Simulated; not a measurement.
# SiO2: random displacements

This session takes SiO2 and sets out to see what random moves of the atoms cost.

Method: DFT LDA, scalar-relativistic, plane waves, PAW.

## 1. The structure to begin with

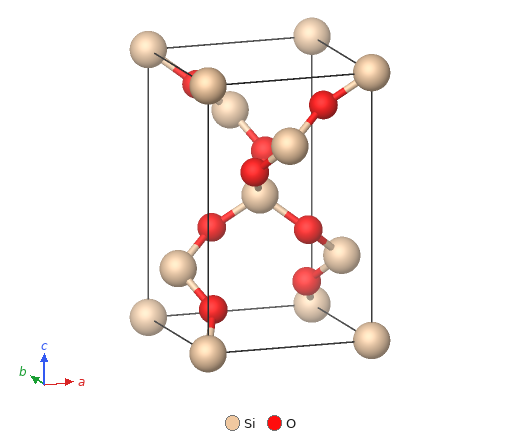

The starting structure, seen slightly off an axis (silicon light orange, oxygen red). Atoms on the faces are drawn again on the opposite ones. The cell drawn here is the conventional one.

Structure file:

```
Si O
1.0
    -2.37405    2.37405    3.74400
     2.37405   -2.37405    3.74400
     2.37405    2.37405   -3.74400
Si O
2 4
Direct
  0.00000 0.00000 0.00000
  0.75000 0.25000 0.50000
  0.99838 0.62500 0.87338
  0.37500 0.24838 0.37338
  0.75162 0.12500 0.12662
  0.87500 0.00162 0.62662
```

No relaxation comes first: the listed cell is the starting point.

## 2. Zero of energy

Reference values: F = -3445.3237 eV; pressure -2.94 GPa; largest force 0.288 eV/Å; gap on the mesh 5.82 eV. It was computed beforehand with the settings of the runs below.

## 3. Next: random displacements

All atoms are moved at random with no net shift, in some cells together with a random strain.

## 4. At rms move = 0.116 Å

Contents of input.yaml:

```yaml
crystal:
  lattice:
    - [-2.1354733069, 2.5447662469, 3.6932202998]
    - [2.5872592941, -2.0062468554, 3.6382231207]
    - [2.1025369369, 1.9733104853, -3.3517480879]
  atoms:
    - { symbol: Si, position: [-0.0044640943, -0.0176252121, -0.0181092366] }
    - { symbol: Si, position: [0.7560579384, 0.2324475678, 0.4916493412] }
    - { symbol: O, position: [1.0274777166, 0.6490045867, 0.924625969] }
    - { symbol: O, position: [0.372215334, 0.2403510085, 0.3806880476] }
    - { symbol: O, position: [0.7477844093, 0.1268108132, 0.1186645044] }
    - { symbol: O, position: [0.8509286961, 0.0190112359, 0.6024813745] }
basis:
  ecutwfc: 420
kpoints:
  mp_grid: { grid: [8, 8, 8] }
hamiltonian:
  xc: lda
scf:
  occupations: { method: gaussian, width: 0.05 }
output:
  forces: true
  stress: true
  eigenvalues: true
```

The run is started by

```bash
dft run input.yaml --threads 2 --pin off --max-ram 5120MiB --backend cpu --events-out ev --progress --plain --runs-dir out
```

Log:

```text
Warning: RAYON_NUM_THREADS=2 ignored (pool sized by the plan → 2); use --threads N
Engine: dft, x86_64-unknown-linux-gnu
Pseudopotentials: kind: paw
Pseudopotential: Si, paw, valence charge 4, recommended cutoff 420 eV (normal), Si.paw
Pseudopotential: O, paw, valence charge 6, recommended cutoff 420 eV (normal), O.paw
Functional definition: SPW92
  exchange = slater_x
  correlation = pw_c
Crystal: 6 atoms, lattice volume = 76.940 Å³
Basis set: ecut = 420 eV, 1497 PW (Γ)
Bands: 22, of which v1, the nominal top of the filled ones, is band 16 counted from 1 (15 counted from 0)
Symmetry: 1 space group operations
Space group: P1 (ITA 1), of the structure as read, at distance tolerance 4.3e-5 Å
k-points: 260 of 512 (time reversal used)
Non-local potential: Si, projectors of the file, l = 0: 2, l = 1: 2, l = 2: 2
Non-local potential: O, projectors of the file, l = 0: 2, l = 1: 2, l = 2: 1
PAW form: soft (Blöchl's): semilocal exchange-correlation on the pseudo side does not see the compensation charge
PAW frozen core: Si, regenerated for the run's functional, and the local potential with it (the file was generated under x = pbe(κ = 0.804, μ = 0.2195149727645171), c = pbe(β = 0.06672455060314922))
PAW frozen core: O, regenerated for the run's functional, and the local potential with it (the file was generated under x = pbe(κ = 0.804, μ = 0.2195149727645171), c = pbe(β = 0.06672455060314922))
PAW one-centre angular grid: Si, 110 points (default); XC on 64 Gauss nodes
PAW one-centre angular grid: O, 110 points (default); XC on 64 Gauss nodes
Initial density: superposition of atomic densities (neutral atoms: chi_scale 0, normalization atom), corrected by the library's trained network
Initial wavefunctions: pseudopotential atomic-orbital guess
Functional: x = slater, c = lda
SCF iter   1: F=—  HF=-3440.090446 eV  |F-HF|=—  |Δ(HF+E_count)|=         —  Δρ=1.25e-2  dr2=1.06e-1  ethr=1.77e-3  ⟨swp⟩=6.7  Hψ=34125  notcnv=0  defer=16
preconditioner: auto → none  [insulator: Δε(μ)=5.027 eV  Ē_g=16.653 eV  σ=0.050 eV  W_gap=1.00  n_scr=14 (ndim 8)  ℏωp=23.9 eV  f_vac=0.177  D(μ)=0.00/eV (n_scr^D=0)  ε∞_Penn≈3.1]
SCF iter   2: F=—  HF=-3440.064943 eV  |F-HF|=—  |Δ(HF+E_count)|=   2.55e-2  Δρ=6.26e-3  dr2=1.48e-2  ethr=3.31e-4  ⟨swp⟩=2.0  Hψ=12095  notcnv=0  defer=393
SCF iter   3: F=—  HF=-3440.060437 eV  |F-HF|=—  |Δ(HF+E_count)|=   4.51e-3  Δρ=1.82e-3  dr2=1.14e-3  ethr=4.64e-5  ⟨swp⟩=2.0  Hψ=9840  notcnv=0  defer=133
automatic band count: iteration 3 solves 21 bands in place of 22: the levels show a gap, and the empty bands left out lie too high to hold charge; the band table lists the bands solved (type scf.n_extra_bands for more)
SCF iter   4: F=—  HF=-3440.060297 eV  |F-HF|=—  |Δ(HF+E_count)|=   1.40e-4  Δρ=9.35e-4  dr2=4.80e-4  ethr=3.57e-6  ⟨swp⟩=2.0  Hψ=8422  notcnv=0  defer=133
SCF iter   5: F=—  HF=-3440.060169 eV  |F-HF|=—  |Δ(HF+E_count)|=   1.28e-4  Δρ=8.21e-5  dr2=2.64e-6  ethr=1.50e-6  ⟨swp⟩=2.0  Hψ=8378  notcnv=0  defer=133
SCF iter   6: F=—  HF=-3440.060169 eV  |F-HF|=—  |Δ(HF+E_count)|=   1.67e-7  Δρ=3.73e-5  dr2=5.75e-7  ethr=8.25e-9  ⟨swp⟩=2.0  Hψ=9487  notcnv=0  defer=133
SCF iter   7: F=-3440.060169 eV  HF=-3440.060169 eV  |F-HF|=2.25e-8  |Δ(HF+E_count)|=   1.56e-8  Δρ=1.14e-5  dr2=5.43e-8  ethr=3.13e-10  ⟨swp⟩=6.2  Hψ=27569  notcnv=0
SCF 1 converged in 7 iterations: F = -3440.060169 eV  dr2 = 5.43e-8
SCF converged after 7 iterations
Free energy (F): -3440.060169 eV
Harris-Foulkes:  -3440.060169 eV  (|F-HF|=2.25e-8)
Internal energy: -3440.060169 eV  (E = F + TS)
E sigma→0 (E₀):  -3440.060169 eV
Fermi energy:    4.739925 eV
--- Per-component energies (eV) ---
  E_band       = -163.050686
  E_kinetic    = 815.254673
  E_local      = -2184.854825  (includes V_loc(G=0)·N_el)
  E_nonlocal   = 260.197272
  E_hartree    = 791.503837
  E_xc         = -405.273878
  E_vxc        = -474.317549  (∫ρ·V_xc dr)
  E_paw        = -1569.297758  (= ΣΔE_a)
  E_vpaw       = -162.346086  (= ΣTr[D̂ρ^β])
  E_aug_tail   = 0.010690  (compensation charges beyond the density's cutoff)
  E_ewald      = -1148.156527
  E_core_change = 0.556347  (= ΣΔE_core)
  E_smearing   = -0.000000  (= −TS)
  E_closure    = 0.000000  (closes the sum)
  Σ components = -3440.060169   (vs F -3440.060169, Δ=0.00e0)
--- Forces (eV/Å), atoms counted from 1 ---
  atom   1  Si     3.11675224     4.78673582     0.95357426
  atom   2  Si    18.00132469   -15.44122795    10.03530185
  atom   3  O     -4.68844289    -0.53685659    -3.60680028
  atom   4  O     -0.98221532    -1.05012853    -0.00960809
  atom   5  O     -4.98294347    -3.67715583     5.57660356
  atom   6  O    -10.46439853    15.91855666   -12.94899245
  max |Σ_I F_I| component: 7.89e-5 eV/Å
--- Stress (GPa, compression-positive) ---
       23.783483     -17.902320      -5.966203
      -17.902332      40.238369     -58.306123
       -5.966194     -58.306127      36.442365
  P = ⅓ Tr σ = 33.4881 GPa (334.881 kbar)
--- Band table (eV; the first three rows and the last of 260) ---
  k-point 0: bands = ["-18.8596", "-16.2072", "-14.8638", "-13.9381", "-7.6472", "-4.2726", "-4.0985", "-3.7541", "-1.6959", "-1.0021", "-0.3242", "0.3878", "0.6608", "1.0243", "1.7239", "2.0328", "7.3319", "10.2418", "12.0343", "12.3645", "13.4223"]
  k-point 1: bands = ["-18.7999", "-16.2911", "-14.8785", "-13.9725", "-7.4902", "-4.3699", "-4.0264", "-3.6162", "-1.7369", "-1.0329", "-0.4303", "0.2442", "0.6246", "1.0414", "1.7093", "2.0131", "7.7225", "10.5144", "11.9404", "12.3701", "13.1465"]
  k-point 2: bands = ["-18.6379", "-16.5120", "-14.9109", "-14.0527", "-7.0632", "-4.6557", "-3.7944", "-3.2914", "-1.8737", "-1.1164", "-0.6970", "-0.1520", "0.6461", "1.0744", "1.7155", "1.9455", "8.7019", "11.1155", "11.8442", "12.3808", "12.6767"]
  k-point 259: bands = ["-18.3672", "-16.9389", "-14.8650", "-14.1454", "-6.1617", "-5.0891", "-3.3500", "-2.7283", "-1.9270", "-1.5715", "-0.9197", "-0.8568", "0.3481", "0.9716", "1.4393", "2.0533", "10.0045", "10.6844", "10.9042", "11.1946", "13.4681"]
```

Run time: 9.4 s. Hardware: 2 threads of Intel Xeon 6975P-C (Granite Rapids), shared host; peak memory 0.64 GiB.

## 5. At rms move = 0.036 Å

Contents of input.yaml:

```yaml
crystal:
  lattice:
    - [-2.2282177694, 2.2503706139, 3.4814726538]
    - [2.1601307115, -2.3539503351, 3.5039783583]
    - [2.1732913352, 2.299023901, -3.5471519907]
  atoms:
    - { symbol: Si, position: [-0.0005299479, -0.0014463783, 0.0010547103] }
    - { symbol: Si, position: [0.7552912807, 0.2550302215, 0.5017929702] }
    - { symbol: O, position: [1.0013737932, 0.6171318017, 0.8636971629] }
    - { symbol: O, position: [0.3718828729, 0.2484391548, 0.368195978] }
    - { symbol: O, position: [0.7436633814, 0.1244878652, 0.1299823882] }
    - { symbol: O, position: [0.8783186198, 0.006357335, 0.6352767904] }
basis:
  ecutwfc: 420
kpoints:
  mp_grid: { grid: [8, 8, 8] }
hamiltonian:
  xc: lda
scf:
  occupations: { method: gaussian, width: 0.05 }
output:
  forces: true
  stress: true
  eigenvalues: true
```

The run is started by

```bash
dft run input.yaml --threads 2 --pin off --max-ram 5120MiB --backend cpu --events-out ev --progress --plain --runs-dir out
```

Log:

```text
Warning: RAYON_NUM_THREADS=2 ignored (pool sized by the plan → 2); use --threads N
[... 7 set-up lines as earlier in the session ...]
Crystal: 6 atoms, lattice volume = 68.825 Å³
Basis set: ecut = 420 eV, 1341 PW (Γ)
Bands: 22, of which v1, the nominal top of the filled ones, is band 16 counted from 1 (15 counted from 0)
[... 1 set-up line as earlier in the session ...]
Space group: P1 (ITA 1), of the structure as read, at distance tolerance 4.1e-5 Å
k-points: 260 of 512 (time reversal used)
[... 10 set-up lines as earlier in the session ...]
SCF iter   1: F=—  HF=-3442.938077 eV  |F-HF|=—  |Δ(HF+E_count)|=         —  Δρ=1.28e-2  dr2=9.30e-2  ethr=1.77e-3  ⟨swp⟩=6.8  Hψ=35098  notcnv=0  defer=22
preconditioner: auto → none  [insulator: Δε(μ)=6.537 eV  Ē_g=18.036 eV  σ=0.050 eV  W_gap=1.00  n_scr=14 (ndim 8)  ℏωp=25.3 eV  f_vac=0.160  D(μ)=0.00/eV (n_scr^D=0)  ε∞_Penn≈3.0]
SCF iter   2: F=—  HF=-3442.913258 eV  |F-HF|=—  |Δ(HF+E_count)|=   2.48e-2  Δρ=5.35e-3  dr2=7.50e-3  ethr=2.91e-4  ⟨swp⟩=2.0  Hψ=11957  notcnv=0  defer=458
SCF iter   3: F=—  HF=-3442.910705 eV  |F-HF|=—  |Δ(HF+E_count)|=   2.55e-3  Δρ=1.70e-3  dr2=6.56e-4  ethr=2.34e-5  ⟨swp⟩=2.0  Hψ=9453  notcnv=0  defer=198
automatic band count: iteration 3 solves 21 bands in place of 22: the levels show a gap, and the empty bands left out lie too high to hold charge; the band table lists the bands solved (type scf.n_extra_bands for more)
SCF iter   4: F=—  HF=-3442.910588 eV  |F-HF|=—  |Δ(HF+E_count)|=   1.16e-4  Δρ=5.10e-4  dr2=1.36e-4  ethr=2.05e-6  ⟨swp⟩=2.9  Hψ=9336  notcnv=0  defer=198
SCF iter   5: F=—  HF=-3442.910548 eV  |F-HF|=—  |Δ(HF+E_count)|=   3.98e-5  Δρ=5.89e-5  dr2=1.17e-6  ethr=4.24e-7  ⟨swp⟩=2.0  Hψ=8387  notcnv=0  defer=198
SCF iter   6: F=—  HF=-3442.910548 eV  |F-HF|=—  |Δ(HF+E_count)|=   2.37e-9  Δρ=1.55e-5  dr2=6.25e-8  ethr=3.13e-10  ⟨swp⟩=9.6  Hψ=28858  notcnv=0
SCF iter   7: F=-3442.910548 eV  HF=-3442.910548 eV  |F-HF|=2.37e-8  |Δ(HF+E_count)|=   3.22e-8  Δρ=7.39e-6  dr2=2.77e-8  ethr=1.95e-10  ⟨swp⟩=2.5  Hψ=20356  notcnv=0
SCF 1 converged in 7 iterations: F = -3442.910548 eV  dr2 = 2.77e-8
SCF converged after 7 iterations
Free energy (F): -3442.910548 eV
Harris-Foulkes:  -3442.910548 eV  (|F-HF|=2.37e-8)
Internal energy: -3442.910548 eV  (E = F + TS)
E sigma→0 (E₀):  -3442.910548 eV
Fermi energy:    6.138798 eV
--- Per-component energies (eV) ---
  E_band       = -137.869845
  E_kinetic    = 828.714366
  E_local      = -2115.507821  (includes V_loc(G=0)·N_el)
  E_nonlocal   = 262.077277
  E_hartree    = 765.365342
  E_xc         = -409.190866
  E_vxc        = -479.269560  (∫ρ·V_xc dr)
  E_paw        = -1571.420055  (= ΣΔE_a)
  E_vpaw       = -164.624535  (= ΣTr[D̂ρ^β])
  E_aug_tail   = 0.010780  (compensation charges beyond the density's cutoff)
  E_ewald      = -1203.515919
  E_core_change = 0.556347  (= ΣΔE_core)
  E_smearing   = -0.000000  (= −TS)
  E_closure    = 0.000000  (closes the sum)
  Σ components = -3442.910548   (vs F -3442.910548, Δ=0.00e0)
--- Forces (eV/Å), atoms counted from 1 ---
  atom   1  Si     0.29496730    -2.43170131    -0.53622386
  atom   2  Si    -2.28066239    -0.15727242    -8.15265597
  atom   3  O      5.09404667     5.02899490     3.83139883
  atom   4  O      3.38195923     2.57420138     1.62747812
  atom   5  O     -4.42029758    -3.61825112     2.70295184
  atom   6  O     -2.07000971    -1.39607439     0.52702133
  max |Σ_I F_I| component: 1.03e-4 eV/Å
--- Stress (GPa, compression-positive) ---
       60.499504      16.170850       8.195638
       16.170849      41.056484       7.169461
        8.195639       7.169462      50.180216
  P = ⅓ Tr σ = 50.5787 GPa (505.787 kbar)
--- Band table (eV; the first three rows and the last of 260) ---
  k-point 0: bands = ["-17.4866", "-14.8442", "-14.5226", "-14.1423", "-6.6738", "-3.4283", "-3.1648", "-3.0376", "-0.5426", "-0.1787", "0.8507", "0.9703", "1.1018", "1.6212", "2.4413", "2.7956", "9.4820", "11.6589", "14.5109", "15.3183", "15.7325"]
  k-point 1: bands = ["-17.3975", "-14.9520", "-14.5277", "-14.2029", "-6.5205", "-3.5866", "-3.0922", "-2.8452", "-0.6310", "-0.0701", "0.7192", "0.8778", "1.0083", "1.6921", "2.4212", "2.7463", "9.8624", "11.9415", "14.4939", "14.9578", "15.3206"]
  k-point 2: bands = ["-17.1401", "-15.2585", "-14.5546", "-14.3241", "-6.1052", "-3.9059", "-2.8532", "-2.5153", "-0.8265", "0.1168", "0.2498", "0.7194", "0.9572", "1.8214", "2.3837", "2.6496", "10.8077", "12.6138", "14.0178", "14.6701", "14.9096"]
  k-point 259: bands = ["-16.6287", "-15.8320", "-14.8712", "-14.2306", "-4.6567", "-4.2969", "-2.7146", "-2.1385", "-0.8282", "-0.3535", "-0.1005", "0.4846", "0.6328", "1.1800", "2.1645", "2.7154", "12.2849", "12.4119", "13.0323", "13.5450", "16.4631"]
```

It took 10 s on 2 threads of Intel Xeon 6975P-C (Granite Rapids), shared host; peak memory 0.66 GiB.

## 6. At rms move = 0.410 Å

Contents of input.yaml:

```yaml
crystal:
  lattice:
    - [-2.37405, 2.37405, 3.744]
    - [2.37405, -2.37405, 3.744]
    - [2.37405, 2.37405, -3.744]
  atoms:
    - { symbol: Si, position: [0.030284631, 0.0004682626, -0.0735460215] }
    - { symbol: Si, position: [0.7787634745, 0.2732528349, 0.5947546803] }
    - { symbol: O, position: [0.9554051261, 0.6689596109, 0.8829723134] }
    - { symbol: O, position: [0.393118379, 0.3034706694, 0.4599571969] }
    - { symbol: O, position: [0.7408053294, 0.1535726298, 0.1561312552] }
    - { symbol: O, position: [0.85162306, -0.1497240076, 0.4797305757] }
basis:
  ecutwfc: 420
kpoints:
  mp_grid: { grid: [8, 8, 8] }
hamiltonian:
  xc: lda
scf:
  occupations: { method: gaussian, width: 0.05 }
output:
  forces: true
  stress: true
  eigenvalues: true
```

The run is started by

```bash
dft run input.yaml --threads 2 --pin off --max-ram 5120MiB --backend cpu --events-out ev --progress --plain --runs-dir out
```

Log:

```text
[... 35 lines left out ...]
SCF 1 converged in 9 iterations: F = -3437.933252 eV  dr2 = 6.05e-8
SCF converged after 9 iterations
Free energy (F): -3437.933252 eV
Harris-Foulkes:  -3437.933252 eV  (|F-HF|=5.22e-9)
Internal energy: -3437.933190 eV  (E = F + TS)
E sigma→0 (E₀):  -3437.933221 eV
Entropy (-TS):   -0.000062 eV (-0.010 meV/atom)
Fermi energy:    2.802097 eV
--- Per-component energies (eV) ---
  E_band       = -154.136709
  E_kinetic    = 778.282925
  E_local      = -1968.091859  (includes V_loc(G=0)·N_el)
  E_nonlocal   = 247.500605
  E_hartree    = 701.752119
  E_xc         = -396.045809
  E_vxc        = -462.863490  (∫ρ·V_xc dr)
  E_paw        = -1560.145380  (= ΣΔE_a)
  E_vpaw       = -152.479977  (= ΣTr[D̂ρ^β])
  E_aug_tail   = 0.009953  (compensation charges beyond the density's cutoff)
  E_ewald      = -1241.752092
  E_core_change = 0.556347  (= ΣΔE_core)
  E_smearing   = -0.000062  (= −TS)
  E_closure    = -0.000000  (closes the sum)
  Σ components = -3437.933252   (vs F -3437.933252, Δ=0.00e0)
--- Forces (eV/Å), atoms counted from 1 ---
  atom   1  Si     4.45511853     5.42794673    -5.16828614
  atom   2  Si    -3.21364483    -5.25490397     3.62602738
  atom   3  O     -0.86797481     2.42344838    -0.59126568
  atom   4  O     -3.45179494    -1.47316675    -0.54687490
  atom   5  O      0.08250447     0.52729335     0.40455075
  atom   6  O      2.99582300    -1.65052040     2.27577395
  max |Σ_I F_I| component: 9.73e-5 eV/Å
--- Stress (GPa, compression-positive) ---
      -26.253366      -3.308054       7.152815
       -3.308048      -5.617999      -4.314529
        7.152829      -4.314522     -12.853802
  P = ⅓ Tr σ = -14.9084 GPa (-149.084 kbar)
--- Band table (eV; the first three rows and the last of 260) ---
  k-point 0: bands = ["-17.6466", "-16.1580", "-15.0965", "-12.8955", "-6.7674", "-3.8927", "-3.3019", "-2.9758", "-2.4305", "-1.1040", "-0.6516", "-0.4139", "0.9075", "1.0268", "1.9665", "2.5486", "2.8493", "7.2503", "8.6842", "9.2308", "10.2255"]
  k-point 1: bands = ["-17.6069", "-16.1628", "-15.1479", "-12.9220", "-6.6723", "-4.0597", "-3.2707", "-3.0118", "-2.2178", "-1.1482", "-0.6537", "-0.4005", "0.6809", "1.0701", "1.9891", "2.5875", "3.0484", "7.3587", "8.5698", "9.3176", "10.1707"]
  k-point 2: bands = ["-17.5074", "-16.1647", "-15.2838", "-12.9849", "-6.4378", "-4.4010", "-3.2160", "-2.9147", "-2.1021", "-1.0896", "-0.5440", "-0.4076", "0.3236", "1.0043", "2.0778", "2.6111", "3.5220", "7.5214", "8.3408", "9.2582", "10.1879"]
  k-point 259: bands = ["-17.2488", "-16.4394", "-15.3722", "-13.0289", "-5.9723", "-4.1876", "-3.7096", "-2.5848", "-1.5064", "-1.0802", "-0.6312", "-0.5256", "0.0162", "0.4818", "1.8055", "2.6936", "3.4116", "7.0113", "7.4316", "9.1851", "11.2891"]
```

It took 15 s on 2 threads of Intel Xeon 6975P-C (Granite Rapids), shared host; peak memory 0.67 GiB.

(Part 1 of 2 ends here.)
